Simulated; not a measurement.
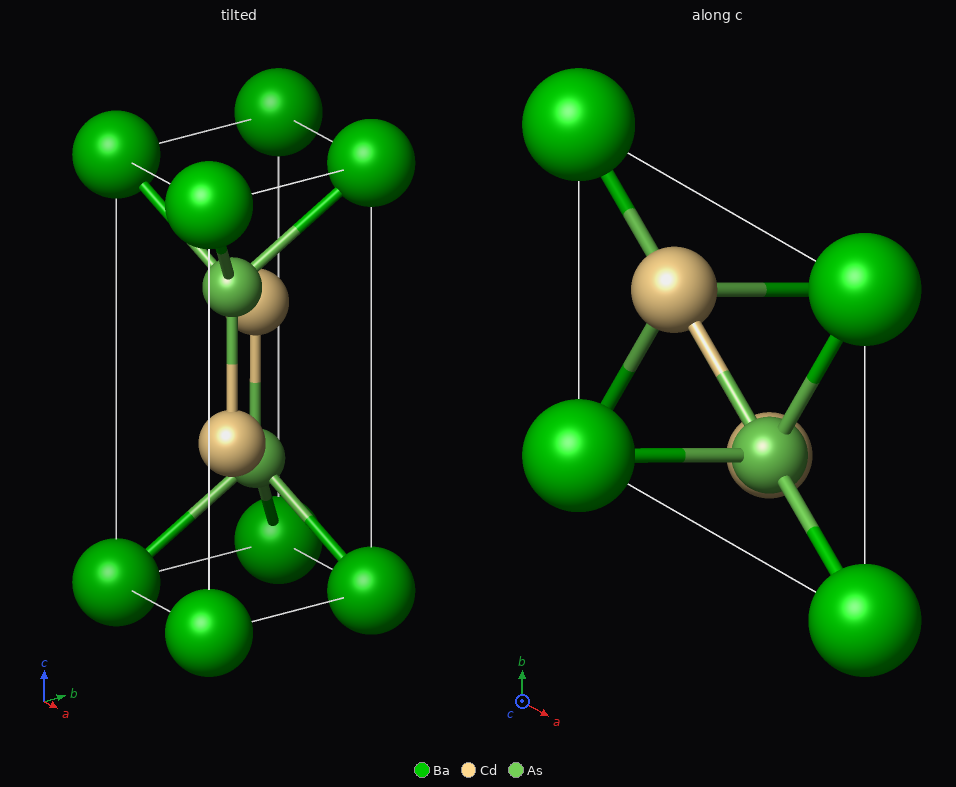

The image is a ball-and-stick drawing of a crystal, viewed slightly off an axis and along the c axis. The frame is the unit cell; atoms at its boundary are shown with their periodic copies.

BaCd2As2, a = 4.549 Å, b = 4.559 Å, c = 7.734 Å, α = 90.00°, β = 90.00°, γ = 119.93°. Strictly the space group is C2/m (No. 12, within 0.01 Å). It is a distorted form of a primitive hexagonal structure, space group P-3m1 (No. 164) within 0.25 Å: CaAl₂Si₂ type. The structure comes from a structure listed in the Materials Project. The cell was then strained or its atoms displaced on purpose. It went into a calculation with the program.

This one geometry was computed with an electronic-structure code (DFT, plane waves, PAW) at three levels of theory: PBE, HSE06 and r2SCAN. It was relaxed with r2SCAN and then strained.

How does the band gap change with the level of theory?

PBE: a gap of 0.24 eV, direct; r2SCAN: a gap of 0.70 eV, indirect, though the smallest direct gap is only 6 meV larger; HSE06: a gap of 0.90 eV, direct.

Collect the results in a table.

| level | cutoff (eV) | k-mesh of the run's cell | gap (eV) | pressure (GPa) |
| --- | --- | --- | --- | --- |
| PBE | 420 | 6×6×4 | 0.24 | 0.8 |
| HSE06 | 420 | 6×6×2 | 0.90 | -0.1 |
| r2SCAN | 500 | 6×6×4 | 0.70 | -0.2 |

Gaps are taken on the k-mesh, the band path or extra points of each run.

Wall-clock times with 5 atoms in the input: PBE single point, 11 s; r2SCAN single point, 20 s; HSE06 single point, 4.5 min. They ran on 4 threads of Arm Neoverse N1. Launch command: `dft run input.yaml --threads 4 --pin off --max-ram 4608MiB --backend cpu --events-out ev --progress --plain --runs-dir out`. The times give a sense of scale, and aren't a controlled comparison. The hosts were shared, so the times are rough. The program was a development build.
